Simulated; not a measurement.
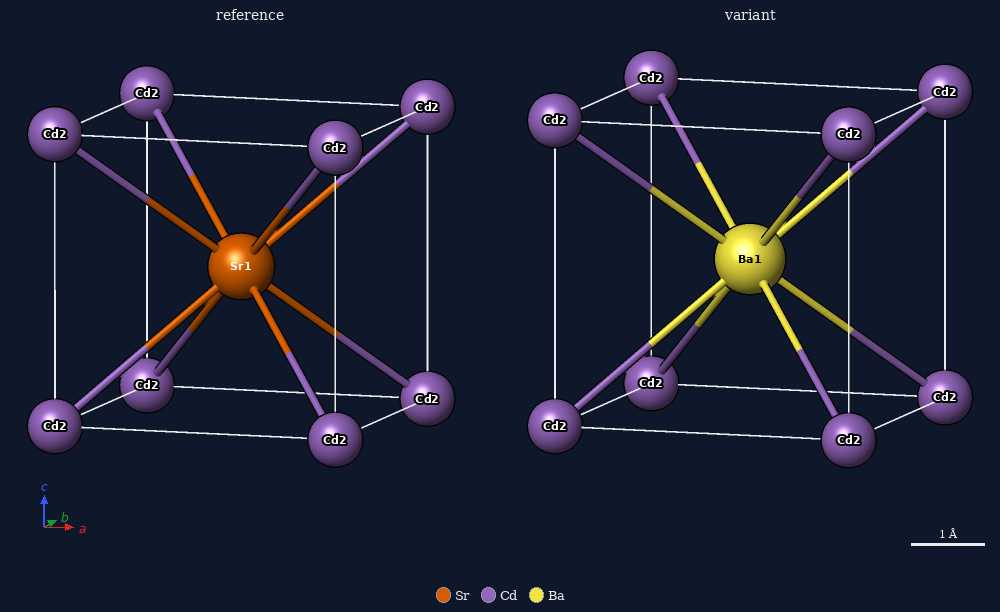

Left: a crystal of SrCd (set up in Pm-3m). Right: the same structure after one change, at the same scale. Style: ball-and-stick. Shown: the cell of the calculation, slightly off an axis.

All numbers below come from an electronic-structure code, DFT PBE, scalar-relativistic, plane waves, PAW. Settings: plane-wave cutoff 420 eV; k-point mesh 10 × 10 × 10; occupations gaussian; smearing width 0.1 eV; no spin polarisation.

Which change leads from the left to the right?

Answer. Every strontium atom is replaced by barium, which gives BaCd. Cell and atoms are relaxed again (to zero pressure within 0.1 GPa, forces under 0.01 eV/Å).

What does the change do?

Answer. The volume per atom goes from 33.76 to 38.77 Å³. Cell: a = b = c 4.072 → 4.264 Å (+4.7 %). Volume +14.8 %. The space group stays Pm-3m (No. 221).

Cost: of two of the runs behind this (PBE cell relaxation; inputs of 2 atoms), the shorter took 20 s of wall time and the longer 21 s, on one thread of Arm Neoverse V1. The hosts were shared, so the times are rough. The program was a development build.
